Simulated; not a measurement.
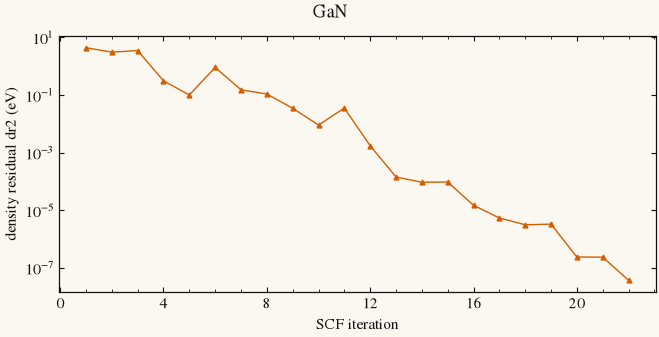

Figure. SCF iterations of a calculation: density residual dr2. The run: GaN (slab, 12 atoms in the cell), by DFT PBEsol, scalar-relativistic, plane waves, PAW; cutoff 420 eV, 9×9×1 k-mesh, Gaussian smearing of 0.05 eV. The starting density is a sum of atomic densities corrected by a trained network.

It converged, after 22 iterations. The residual falls unevenly and jumps up by a factor of two or more twice on the way down. The residual starts near 4 and ends near 4 × 10⁻⁸ eV.

The PBEsol single point behind this (12 atoms in its input) needed 36 s of wall time on one thread of Arm Neoverse V1, with a peak memory of 0.49 GiB. The host was shared, and the program was a development build.
